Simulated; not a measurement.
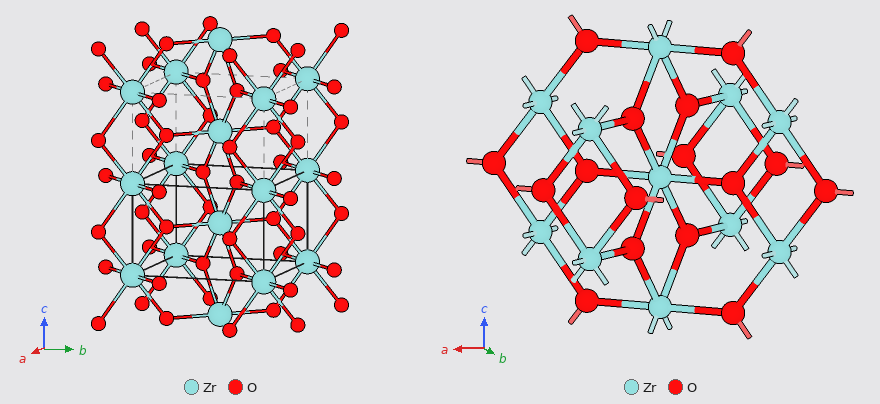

Left: the structure. Right: its underlying net. Nodes are coloured by element. Short stubs are edges that leave the cut-out.

The compound is ZrO2 (space group P4_2/mnm, No. 136), taken as the input geometry of an electronic-structure calculation (not necessarily at equilibrium).

Bonds are taken as O–Zr below 2.4 Å. Simplification: prune 0- and 1-connected atoms, fold 2-connected ones into links.

The result is a binodal (3,6)-connected, three-periodic net: O is a 3-connected node; Zr is a 6-connected node, in the ratio 2:1. It is the rtl net, known from rutile. It is a single net, without interpenetration.

```json
{"node": "O", "links": "3", "point symbol": "4.6^2", "coordination sequence": "3 14 19 62 51 144 99 254"}
{"node": "Zr", "links": "6", "point symbol": "4^2.6^10.8^3", "coordination sequence": "6 10 38 34 102 74 198 130"}
```

Run time: the PBE single point behind this (18 atoms in its input) needed 4.4 s on 4 threads of Arm Neoverse N1, with a peak memory of 0.71 GiB. The host was shared, and the program was a development build.
